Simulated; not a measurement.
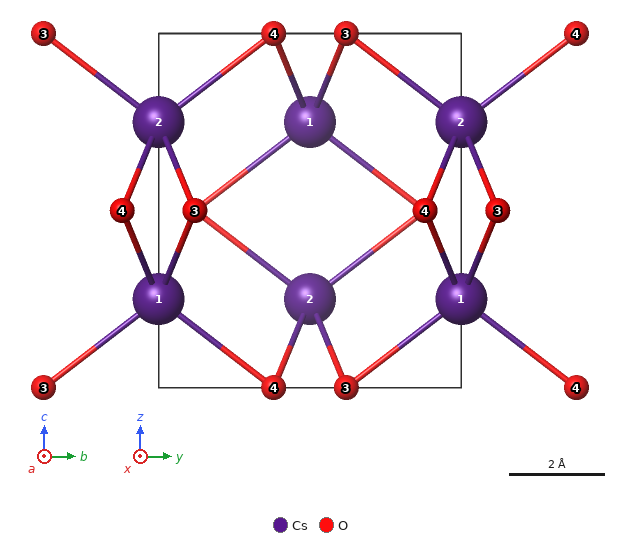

Energy scan for a crystal of CsO (Immm), in which the ratio of the cell's length along z to its lengths across, counted as 1 for the reference, is changed at fixed volume (a c/a path), with the atoms kept at their fractional coordinates. x, y and z are the Cartesian axes of the input. The picture shows the reference cell. The picture is a ball-and-stick view of the conventional cell (2 times the calculation's cell), seen along the a axis. Lengths and directions refer to the drawn axes.

Method: DFT PBEsol, scalar-relativistic, plane waves, PAW. Settings: plane-wave cutoff 420 eV; k-point mesh 8 × 8 × 8; occupations gaussian; smearing width 0.05 eV; no spin polarisation. Energies (free energies at the smearing named) are counted from the cell as listed in its source, which wasn't relaxed.

Input
```yaml
crystal:
  lattice:
    - [-2.161, 3.215, 3.7585]
    - [2.161, -3.215, 3.7585]
    - [2.161, 3.215, -3.7585]
  atoms:
    - { symbol: Cs, position: [0.25, 0.25, 0.0] }
    - { symbol: Cs, position: [0.75, 0.75, 0.0] }
    - { symbol: O, position: [0.62, 0.0, 0.62] }
    - { symbol: O, position: [0.38, 0.0, 0.38] }
basis:
  ecutwfc: 420
kpoints:
  mp_grid: { grid: [8, 8, 8] }
hamiltonian:
  xc: pbesol
scf:
  occupations: { method: gaussian, width: 0.05 }
output:
  forces: true
  stress: true
  eigenvalues: true
```

**What energies does the calculation give (the relative ratio: 0.85, 0.92, 0.96, 1.00, 1.05, 1.10, 1.20)?**

| axial ratio over its reference value | E − E(ref) (meV/atom) |
| --- | --- |
| 0.85 | 85.7 |
| 0.92 | 25.3 |
| 0.96 | 7.9 |
| 1.00 | 0.0 |
| 1.05 | 1.6 |
| 1.10 | 14.6 |
| 1.20 | 71.4 |

Of the computed points the lowest is at the relative ratio 1.00, 0.0 meV/atom. At the ends of the scan the energy is 85.7 meV/atom (0.85) and 71.4 meV/atom (1.20). The unrelaxed reference is under a pressure of −1.8 GPa. The distortion keeps the space group Immm. At the relative ratio 1.20 the cell of the drawing goes a 4.322 → 4.067 Å, b 6.430 → 6.051 Å, c 7.517 → 8.489 Å.

Timing: 7 of the runs behind this (PBEsol single point; inputs of 4 atoms) took 21 to 23 s of wall time each (median 22 s), on one thread (processor not recorded). The program was a development build.
